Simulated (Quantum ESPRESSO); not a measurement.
CoPdO₂: single-point calculation

- system: CoPdO₂ (4 atoms in the cell)
- method: Kohn-Sham DFT of a periodic cell, PBEsol, GBRV 1.5 PBEsol, spin-polarised (Quantum ESPRESSO 7.5)

The structure derives from a Materials Project entry. The volume is scaled by 1.02.

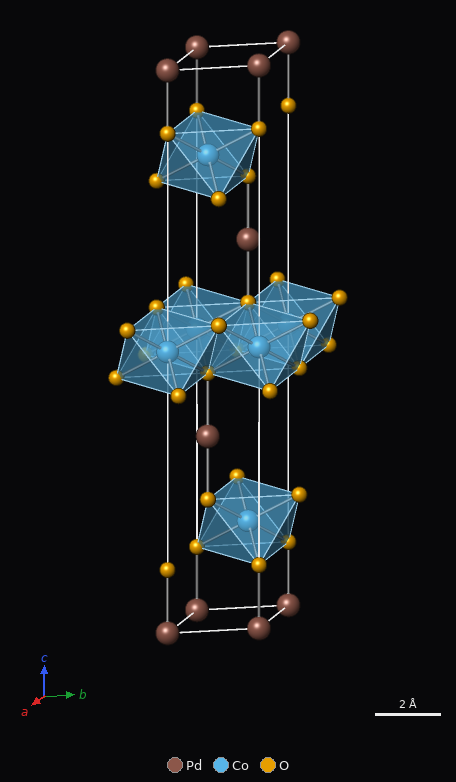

*The structure as given in the input (polyhedral view of the cell 3 times as large as that of the calculation, set on its symmetry axes, seen slightly off an axis; polyhedra are completed across the faces of the cell). An atom can appear more than once, as a periodic image.*

Input:
```
&CONTROL
  calculation = 'scf'
  prefix = 'pwscf'
  outdir = './tmp'
  pseudo_dir = './pseudo'
  tprnfor = .true.
  tstress = .true.
  disk_io = 'nowf'
/
&SYSTEM
  ibrav = 0
  nat = 4
  ntyp = 3
  ecutwfc = 56
  ecutrho = 448
  nbnd = 34
  occupations = 'smearing'
  smearing = 'fd'
  degauss = 0.00367493
  nspin = 2
  starting_magnetization(1) = 0
  starting_magnetization(2) = 0.1176
  starting_magnetization(3) = 0
/
&ELECTRONS
  conv_thr = 8d-10
  electron_maxstep = 120
  mixing_beta = 0.3
/
ATOMIC_SPECIES
Pd   106.4200 pd_pbesol_v1.4.uspp.F.UPF
Co    58.9332 co_pbesol_v1.2.uspp.F.UPF
O     15.9990 o_pbesol_v1.2.uspp.F.UPF
CELL_PARAMETERS angstrom
   1.4411715738    0.8320607961    5.9972281671
  -1.4411715738    0.8320607961    5.9972281671
   0.0000000000   -1.6641215921    5.9972281671
ATOMIC_POSITIONS crystal
Pd     0.0000000000    0.0000000000    0.0000000000
Co     0.5000000000    0.5000000000    0.5000000000
O      0.1124760000    0.1124760000    0.1124760000
O      0.8875240000    0.8875240000    0.8875240000
K_POINTS automatic
11 11 11 0 0 0
```

Run on 2 threads of Arm Neoverse V1, 24 GiB of memory available, shared host.

Run as:
```bash
OMP_NUM_THREADS=1 mpirun -n 2 pw.x -nk 2 -in pw.in > pw.out
```

Output:
```
This program is part of the open-source Quantum ESPRESSO suite
     for quantum simulation of materials; please cite
         "P. Giannozzi et al., J. Phys.:Condens. Matter 21 395502 (2009);
         "P. Giannozzi et al., J. Phys.:Condens. Matter 29 465901 (2017);
         "P. Giannozzi et al., J. Chem. Phys. 152 154105 (2020);
          URL
     in publications or presentations arising from this work. More details at

     Message from routine setup:
     using ibrav=0 with symmetry is DISCOURAGED, use correct ibrav instead

     K-points division:     npool     =       2
     Subspace diagonalization in iterative solution of the eigenvalue problem:
     a serial algorithm will be used

     G-vector sticks info
     --------------------
     sticks:   dense  smooth     PW     G-vecs:    dense   smooth      PW
     Sum        2223    1103    381                46619    16427    3253

     Using Slab Decomposition

     bravais-lattice index     =            0
     lattice parameter (alat)  =      11.7613  a.u.
     unit-cell volume          =     291.1851 (a.u.)^3
     number of atoms/cell      =            4
     number of atomic types    =            3
     number of electrons       =        45.00
     number of Kohn-Sham states=           34
     kinetic-energy cutoff     =      56.0000  Ry
     charge density cutoff     =     448.0000  Ry
     scf convergence threshold =      8.0E-10
     mixing beta               =       0.3000
     number of iterations used =            8  plain     mixing
     Exchange-correlation= SLA  PW   PSX  PSC
                           (   1   4  10   8   0   0   0)

     celldm(1)=  11.761332  celldm(2)=   0.000000  celldm(3)=   0.000000
     celldm(4)=   0.000000  celldm(5)=   0.000000  celldm(6)=   0.000000

     crystal axes: (cart. coord. in units of alat)
               a(1) = (   0.231557   0.133690   0.963591 )
               a(2) = (  -0.231557   0.133690   0.963591 )
               a(3) = (   0.000000  -0.267379   0.963591 )

     reciprocal axes: (cart. coord. in units 2 pi/alat)
               b(1) = (  2.159295  1.246670  0.345928 )
               b(2) = ( -2.159295  1.246670  0.345928 )
               b(3) = (  0.000000 -2.493339  0.345928 )

     PseudoPot. # 1 for Pd read from file:
     pd_pbesol_v1.4.uspp.F.UPF
     Pseudo is Ultrasoft + core correction, Zval = 16.0
     Generated by new atomic code, or converted to UPF format
     Using radial grid of  887 points,  6 beta functions with:
                l(1) =   0
                l(2) =   0
                l(3) =   1
                l(4) =   1
                l(5) =   2
                l(6) =   2
     Q(r) pseudized with  8 coefficients,  rinner =    1.130   1.130   1.130
                                                       1.130   1.130

     PseudoPot. # 2 for Co read from file:
     co_pbesol_v1.2.uspp.F.UPF
     Pseudo is Ultrasoft + core correction, Zval = 17.0
     Generated by new atomic code, or converted to UPF format
     Using radial grid of  863 points,  6 beta functions with:
                l(1) =   0
                l(2) =   0
                l(3) =   1
                l(4) =   1
                l(5) =   2
                l(6) =   2
     Q(r) pseudized with  8 coefficients,  rinner =    1.200   1.200   1.200
                                                       1.200   1.200

     PseudoPot. # 3 for O  read from file:
     o_pbesol_v1.2.uspp.F.UPF
     Pseudo is Ultrasoft + core correction, Zval =  6.0
     Generated by new atomic code, or converted to UPF format
     Using radial grid of  737 points,  5 beta functions with:
                l(1) =   0
                l(2) =   0
                l(3) =   1
                l(4) =   1
                l(5) =   2
     Q(r) pseudized with  8 coefficients,  rinner =    0.900   0.900   0.900
                                                       0.900   0.900

     atomic species   valence    mass     pseudopotential
     Pd               16.00   106.42000     Pd( 1.00)
     Co               17.00    58.93320     Co( 1.00)
     O                 6.00    15.99900     O ( 1.00)

     Starting magnetic structure
     atomic species   magnetization
     Pd              0.000
     Co              0.118
     O               0.000

     12 Sym. Ops., with inversion, found

   Cartesian axes

     site n.     atom                  positions (alat units)
         1        Pd     tau(   1) = (   0.0000000   0.0000000   0.0000000  )
         2        Co     tau(   2) = (   0.0000000   0.0000000   1.4453871  )
         3        O      tau(   3) = (   0.0000000   0.0000000   0.3251427  )
         4        O      tau(   4) = (  -0.0000000   0.0000000   2.5656315  )

     number of k points=   146  Fermi-Dirac smearing, width (Ry)=  0.0037

     Number of k-points >= 100: set verbosity='high' to print them.

     Dense  grid:    46619 G-vectors     FFT dimensions: (  80,  80,  80)

     Smooth grid:    16427 G-vectors     FFT dimensions: (  60,  60,  60)

     Check: negative core charge=   -0.000012
     Generating pointlists ...
     new r_m :   0.1341 (alat units)  1.5774 (a.u.) for type    1
     new r_m :   0.1278 (alat units)  1.5034 (a.u.) for type    2
     new r_m :   0.1278 (alat units)  1.5034 (a.u.) for type    3

     Initial potential from superposition of free atoms

     starting charge      43.5000, renormalised to      45.0000

     negative rho (up, down):  3.808E-02 3.808E-02
     Starting wfcs are   33 randomized atomic wfcs +    1 random wfcs

     Self-consistent Calculation

     iteration #  1     ecut=    56.00 Ry     beta= 0.30
     Davidson diagonalization with overlap
     ethr =  1.00E-02,  avg # of iterations =  4.9

     negative rho (up, down):  3.738E-02 3.743E-02

     total energy              =    -558.49594177 Ry
     estimated scf accuracy    <       9.18588267 Ry

     total magnetization       =     1.53 Bohr mag/cell
     absolute magnetization    =     1.87 Bohr mag/cell

     iteration #  2     ecut=    56.00 Ry     beta= 0.30
     Davidson diagonalization with overlap
     ethr =  1.00E-02,  avg # of iterations =  2.3

     negative rho (up, down):  3.802E-02 3.805E-02

     total energy              =    -559.49559802 Ry
     estimated scf accuracy    <      17.84761039 Ry

     total magnetization       =     2.82 Bohr mag/cell
     absolute magnetization    =     2.84 Bohr mag/cell

     iteration #  3     ecut=    56.00 Ry     beta= 0.30
     Davidson diagonalization with overlap
     ethr =  1.00E-02,  avg # of iterations =  2.0

     negative rho (up, down):  3.814E-02 3.818E-02

     total energy              =    -560.84137776 Ry
     estimated scf accuracy    <       4.29090882 Ry

     total magnetization       =     0.42 Bohr mag/cell
     absolute magnetization    =     0.56 Bohr mag/cell

     iteration #  4     ecut=    56.00 Ry     beta= 0.30
     Davidson diagonalization with overlap
     ethr =  9.54E-03,  avg # of iterations =  1.0

     negative rho (up, down):  3.822E-02 3.826E-02

     total energy              =    -561.22120037 Ry
     estimated scf accuracy    <       1.10451478 Ry

     total magnetization       =     1.27 Bohr mag/cell
     absolute magnetization    =     1.45 Bohr mag/cell

     iteration #  5     ecut=    56.00 Ry     beta= 0.30
     Davidson diagonalization with overlap
     ethr =  2.45E-03,  avg # of iterations =  1.0

     negative rho (up, down):  3.827E-02 3.832E-02

     total energy              =    -561.28457613 Ry
     estimated scf accuracy    <       0.46543355 Ry

     total magnetization       =     0.45 Bohr mag/cell
     absolute magnetization    =     0.84 Bohr mag/cell

     iteration #  6     ecut=    56.00 Ry     beta= 0.30
     Davidson diagonalization with overlap
     ethr =  1.03E-03,  avg # of iterations =  1.0

     negative rho (up, down):  3.838E-02 3.845E-02

     total energy              =    -561.31693261 Ry
     estimated scf accuracy    <       0.04981029 Ry

     total magnetization       =     0.50 Bohr mag/cell
     absolute magnetization    =     0.83 Bohr mag/cell

     iteration #  7     ecut=    56.00 Ry     beta= 0.30
     Davidson diagonalization with overlap
     ethr =  1.11E-04,  avg # of iterations =  1.4

     negative rho (up, down):  3.844E-02 3.852E-02

     total energy              =    -561.34327069 Ry
     estimated scf accuracy    <       0.06213908 Ry

     total magnetization       =     0.14 Bohr mag/cell
     absolute magnetization    =     0.52 Bohr mag/cell

     iteration #  8     ecut=    56.00 Ry     beta= 0.30
     Davidson diagonalization with overlap
     ethr =  1.11E-04,  avg # of iterations =  1.3

     negative rho (up, down):  3.846E-02 3.853E-02

     total energy              =    -561.31929947 Ry
     estimated scf accuracy    <       0.26500533 Ry

     total magnetization       =     0.20 Bohr mag/cell
     absolute magnetization    =     0.38 Bohr mag/cell

     iteration #  9     ecut=    56.00 Ry     beta= 0.30
     Davidson diagonalization with overlap
     ethr =  1.11E-04,  avg # of iterations =  1.1

     negative rho (up, down):  3.849E-02 3.855E-02

     total energy              =    -561.33582102 Ry
     estimated scf accuracy    <       0.00842946 Ry

     total magnetization       =     0.02 Bohr mag/cell
     absolute magnetization    =     0.27 Bohr mag/cell

     iteration # 10     ecut=    56.00 Ry     beta= 0.30
     Davidson diagonalization with overlap
     ethr =  1.87E-05,  avg # of iterations =  1.5

     negative rho (up, down):  3.849E-02 3.853E-02

     total energy              =    -561.33759485 Ry
     estimated scf accuracy    <       0.00352417 Ry

     total magnetization       =     0.01 Bohr mag/cell
     absolute magnetization    =     0.18 Bohr mag/cell

     iteration # 11     ecut=    56.00 Ry     beta= 0.30
     Davidson diagonalization with overlap
     ethr =  7.83E-06,  avg # of iterations =  2.0

     negative rho (up, down):  3.850E-02 3.853E-02

     total energy              =    -561.33785421 Ry
     estimated scf accuracy    <       0.00968821 Ry

     total magnetization       =     0.01 Bohr mag/cell
     absolute magnetization    =     0.11 Bohr mag/cell

     iteration # 12     ecut=    56.00 Ry     beta= 0.30
     Davidson diagonalization with overlap
     ethr =  7.83E-06,  avg # of iterations =  1.0

     negative rho (up, down):  3.850E-02 3.852E-02

     total energy              =    -561.33750789 Ry
     estimated scf accuracy    <       0.00467094 Ry

     total magnetization       =     0.00 Bohr mag/cell
     absolute magnetization    =     0.03 Bohr mag/cell

     iteration # 13     ecut=    56.00 Ry     beta= 0.30
     Davidson diagonalization with overlap
     ethr =  7.83E-06,  avg # of iterations =  1.0

     negative rho (up, down):  3.850E-02 3.851E-02

     total energy              =    -561.33763884 Ry
     estimated scf accuracy    <       0.00048270 Ry

     total magnetization       =     0.00 Bohr mag/cell
     absolute magnetization    =     0.04 Bohr mag/cell

     iteration # 14     ecut=    56.00 Ry     beta= 0.30
     Davidson diagonalization with overlap
     ethr =  1.07E-06,  avg # of iterations =  1.2

     negative rho (up, down):  3.850E-02 3.850E-02

     total energy              =    -561.33766581 Ry
     estimated scf accuracy    <       0.00002116 Ry

     total magnetization       =     0.00 Bohr mag/cell
     absolute magnetization    =     0.01 Bohr mag/cell

     iteration # 15     ecut=    56.00 Ry     beta= 0.30
     Davidson diagonalization with overlap
     ethr =  4.70E-08,  avg # of iterations =  2.1

     negative rho (up, down):  3.850E-02 3.850E-02

     total energy              =    -561.33768218 Ry
     estimated scf accuracy    <       0.00002855 Ry

     total magnetization       =    -0.00 Bohr mag/cell
     absolute magnetization    =     0.01 Bohr mag/cell

     iteration # 16     ecut=    56.00 Ry     beta= 0.30
     Davidson diagonalization with overlap
     ethr =  4.70E-08,  avg # of iterations =  1.0

     negative rho (up, down):  3.850E-02 3.850E-02

     total energy              =    -561.33768277 Ry
     estimated scf accuracy    <       0.00000467 Ry

     total magnetization       =    -0.00 Bohr mag/cell
     absolute magnetization    =     0.00 Bohr mag/cell

     iteration # 17     ecut=    56.00 Ry     beta= 0.30
     Davidson diagonalization with overlap
     ethr =  1.04E-08,  avg # of iterations =  1.0

     negative rho (up, down):  3.850E-02 3.850E-02

     total energy              =    -561.33768352 Ry
     estimated scf accuracy    <       0.00000144 Ry

     total magnetization       =     0.00 Bohr mag/cell
     absolute magnetization    =     0.00 Bohr mag/cell

     iteration # 18     ecut=    56.00 Ry     beta= 0.30
     Davidson diagonalization with overlap
     ethr =  3.19E-09,  avg # of iterations =  1.0

     negative rho (up, down):  3.850E-02 3.850E-02

     total energy              =    -561.33768365 Ry
     estimated scf accuracy    <          4.7E-09 Ry

     total magnetization       =     0.00 Bohr mag/cell
     absolute magnetization    =     0.00 Bohr mag/cell

     iteration # 19     ecut=    56.00 Ry     beta= 0.30
     Davidson diagonalization with overlap
     ethr =  1.04E-11,  avg # of iterations =  2.0

     negative rho (up, down):  3.850E-02 3.850E-02

     total energy              =    -561.33768365 Ry
     estimated scf accuracy    <          1.5E-09 Ry

     total magnetization       =     0.00 Bohr mag/cell
     absolute magnetization    =     0.00 Bohr mag/cell

     iteration # 20     ecut=    56.00 Ry     beta= 0.30
     Davidson diagonalization with overlap
     ethr =  3.27E-12,  avg # of iterations =  1.0

     negative rho (up, down):  3.850E-02 3.850E-02

     Magnetic moment per site  (integrated on atomic sphere of radius R)
     atom   1 (R=0.134)  charge= 12.0310  magn=  0.0000
     atom   2 (R=0.128)  charge= 14.1605  magn=  0.0000
     atom   3 (R=0.128)  charge=  5.2777  magn= -0.0000
     atom   4 (R=0.128)  charge=  5.2777  magn= -0.0000

     End of self-consistent calculation

     Number of k-points >= 100: set verbosity='high' to print the bands.

     the Fermi energy is    13.1116 ev

!    total energy              =    -561.33768365 Ry
     estimated scf accuracy    <          3.2E-10 Ry
     smearing contrib. (-TS)   =      -0.00020084 Ry
     internal energy E=F+TS    =    -561.33748281 Ry

     The total energy is F=E-TS. E is the sum of the following terms:
     one-electron contribution =    -286.13721970 Ry
     hartree contribution      =     171.48537841 Ry
     xc contribution           =     -77.62438331 Ry
     ewald contribution        =    -369.06125821 Ry

     total magnetization       =     0.00 Bohr mag/cell
     absolute magnetization    =     0.00 Bohr mag/cell

     convergence has been achieved in  20 iterations

     negative rho (up, down):  3.850E-02 3.850E-02

     Forces acting on atoms (cartesian axes, Ry/au):

     atom    1 type  1   force =     0.00000000    0.00000000    0.00000000
     atom    2 type  2   force =     0.00000000   -0.00000000    0.00000000
     atom    3 type  3   force =    -0.00000000    0.00000000    0.01555731
     atom    4 type  3   force =     0.00000000   -0.00000000   -0.01555731

     Total force =     0.022001     Total SCF correction =     0.000025

     Computing stress (Cartesian axis) and pressure

     negative rho (up, down):  3.850E-02 3.850E-02
          total   stress  (Ry/bohr**3)                   (kbar)     P=     -137.94
  -0.00090299  -0.00000000  -0.00000000         -132.83       -0.00       -0.00
  -0.00000000  -0.00090299   0.00000000           -0.00     -132.83        0.00
   0.00000000   0.00000000  -0.00100711            0.00        0.00     -148.15

=------------------------------------------------------------------------------=
   JOB DONE.
=------------------------------------------------------------------------------=
```

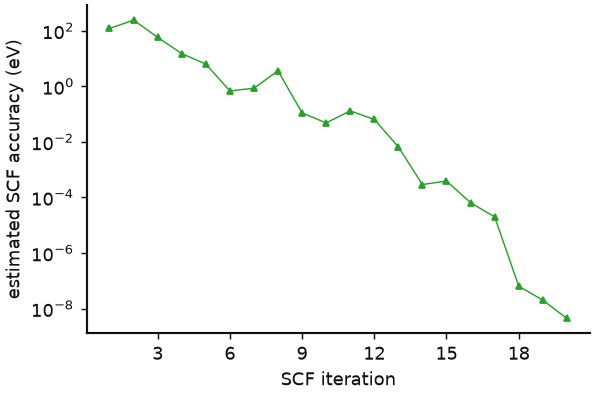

*Convergence of the self-consistent field: estimated SCF accuracy against the iteration.*

The field takes 20 iterations in all.

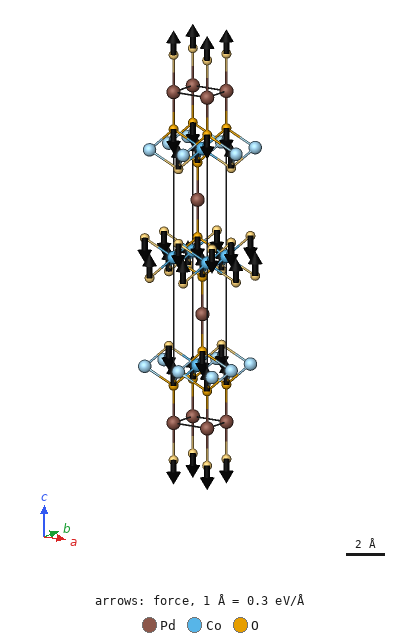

*Forces on the atoms as black arrows (ball-and-stick view of the cell 3 times as large as that of the calculation, set on its symmetry axes, seen slightly off an axis; neighbours outside the cell are drawn fainter).*

The largest act on O3, O4 (0.40 eV/Å). Atoms are counted from 1 in the order of the input and aren't labelled in the picture. The geometry is not a stationary point of this energy.

Key numbers:

| quantity | value |
| --- | --- |
| outcome | converged |
| space group (tolerance 0.01 Å) | R-3m (166) |
| electrons treated | 45 |
| free energy | −7637.3883 eV |
| Fermi energy | 13.112 eV |
| gap on the k-point mesh | none (metallic) |
| net moment of the cell | 0.00 μB |
| integrated absolute moment | 0.00 μB |
| pressure | −13.79 GPa |
| largest force (length of the vector) | 0.400 eV/Å |
| wall time | 18 min (CPU time 35 min) |
| peak memory | 0.78 GiB |

Notes:

Notes on the run: negative rho. The cell is under a tension of 13.8 GPa at this level, so it is not at its equilibrium volume.
